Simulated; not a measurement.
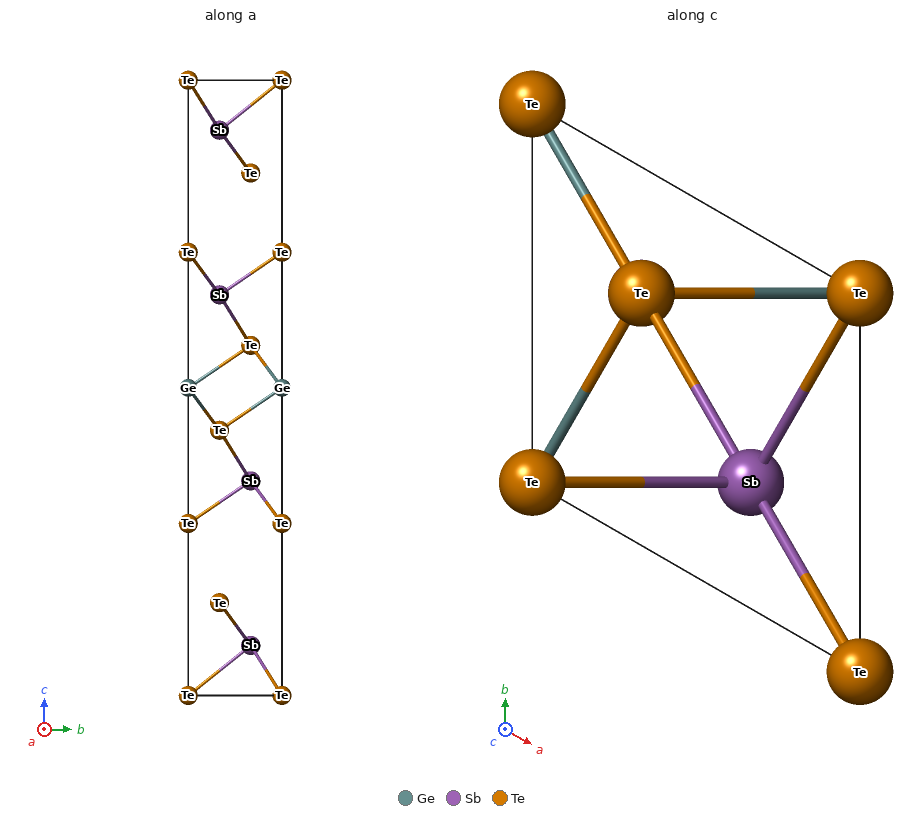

We look at a ball-and-stick model of the crystal along the a axis and along the c axis. The wireframe shows the conventional unit cell.

GeSb4Te7, space group P-3m1 (No. 164), a = 4.32 Å, b = 4.32 Å, c = 24.57 Å, α = 90.00°, β = 90.00°, γ = 120.00°.

Electronic-structure method: DFT PBE, scalar-relativistic, plane waves, PAW. Parameters: a 420 eV plane-wave basis, k-grid 12×12×2, Gaussian smearing of 0.02 eV, no spin polarisation.

Does it come out as a metal, or with a gap?

A semiconductor at this level, with a gap of 0.37 eV, direct.

State the hydrostatic pressure.

The computed pressure is 0.0 GPa, close to zero.

Provenance: a structure listed in the Materials Project. Earlier steps of the study, as a rule a relaxation of our own, may have changed the cell and positions, so they can lie some per cent off the listed ones. It went into a calculation with the program.

Run time: a run of the PBE single point behind this (12 atoms in its input) took 7.9 min of wall time on 2 threads of Intel Xeon at 2.5 GHz (Skylake/Cascade Lake), with a peak memory of 3 GiB. The host was shared, so the time is rough. The program was a development build.
